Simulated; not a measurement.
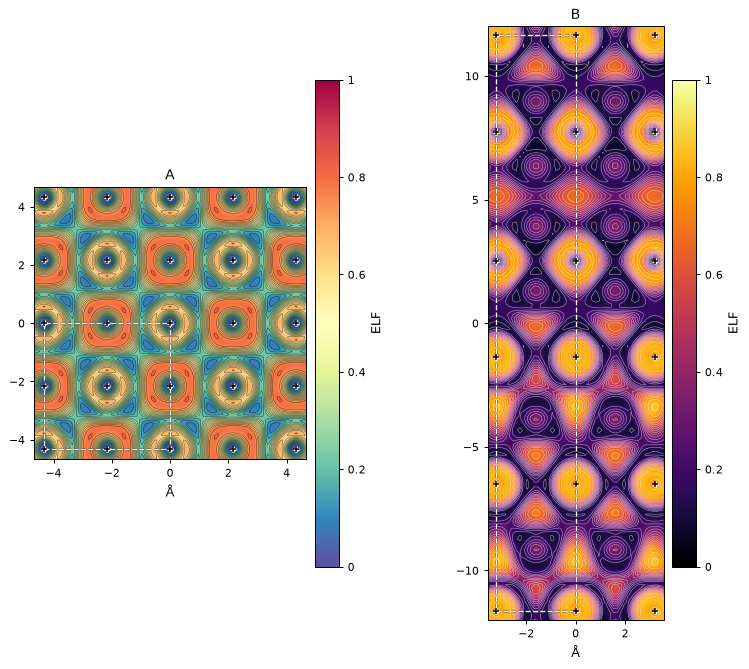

The ELF of 2 systems, each on a plane through atoms (crosses mark nuclei in the plane).

Theory: DFT r2SCAN, scalar-relativistic, plane waves, PAW.

System 1: TiC, the (100) plane of the conventional cell. Space group Fm-3m; a cell that goes back to a database of computed crystals (as listed there, or changed since), not necessarily the ambient phase; computed without spin polarisation.

```yaml
crystal:
  lattice:
    - [4.32783, 0.00000, 0.00000]
    - [0.00000, 4.32783, 0.00000]
    - [0.00000, 0.00000, 4.32783]
  atoms:
    - { symbol: Ti, position: [0.00000, 0.00000, 0.00000] }
    - { symbol: Ti, position: [0.50000, 0.50000, 0.00000] }
    - { symbol: Ti, position: [0.50000, 0.00000, 0.50000] }
    - { symbol: Ti, position: [0.00000, 0.50000, 0.50000] }
    - { symbol: C, position: [0.50000, 0.00000, 0.00000] }
    - { symbol: C, position: [0.00000, 0.50000, 0.00000] }
    - { symbol: C, position: [0.00000, 0.00000, 0.50000] }
    - { symbol: C, position: [0.50000, 0.50000, 0.50000] }
```

System 2: Hf₃N₂, the (100) plane of the conventional cell. Space group R-3m; a cell that goes back to a database of computed crystals (as listed there, or changed since), not necessarily the ambient phase.

```yaml
crystal:
  lattice:
    - [3.20880, 0.00000, 0.00000]
    - [-1.60440, 2.77890, 0.00000]
    - [0.00000, 0.00000, 23.31457]
  atoms:
    - { symbol: Hf, position: [0.66667, 0.33333, 0.11297] }
    - { symbol: Hf, position: [0.33333, 0.66667, 0.44631] }
    - { symbol: Hf, position: [0.00000, 0.00000, 0.77964] }
    - { symbol: Hf, position: [0.00000, 0.00000, 0.22036] }
    - { symbol: Hf, position: [0.66667, 0.33333, 0.55369] }
    - { symbol: Hf, position: [0.33333, 0.66667, 0.88703] }
    - { symbol: Hf, position: [0.00000, 0.00000, 0.00000] }
    - { symbol: Hf, position: [0.66667, 0.33333, 0.33333] }
    - { symbol: Hf, position: [0.33333, 0.66667, 0.66667] }
    - { symbol: N, position: [0.33333, 0.66667, 0.27876] }
    - { symbol: N, position: [0.00000, 0.00000, 0.61209] }
    - { symbol: N, position: [0.66667, 0.33333, 0.94542] }
    - { symbol: N, position: [0.33333, 0.66667, 0.05458] }
    - { symbol: N, position: [0.00000, 0.00000, 0.38791] }
    - { symbol: N, position: [0.66667, 0.33333, 0.72124] }
```

> Which map belongs to which system?

Panel A is system 1, TiC: the plane holds Ti and C. Ti–C (2.16 Å): the ELF peaks at about 0.80 in the valence shell of C, 0.7 Å from its nucleus, and is about 0.30 at the midpoint. Panel B is system 2, Hf₃N₂: the plane holds Hf and N.

One of the runs behind this, the r2SCAN single point (4 atoms in its input), took 63 s on one thread of AMD EPYC 7R43 (Zen 3), with a peak memory of 0.68 GiB. Launch command: `dft run input.yaml --threads 1 --pin off --max-ram 2560MiB --backend cpu --events-out ev --progress --plain --runs-dir out`. The host was shared, and the program was a development build.
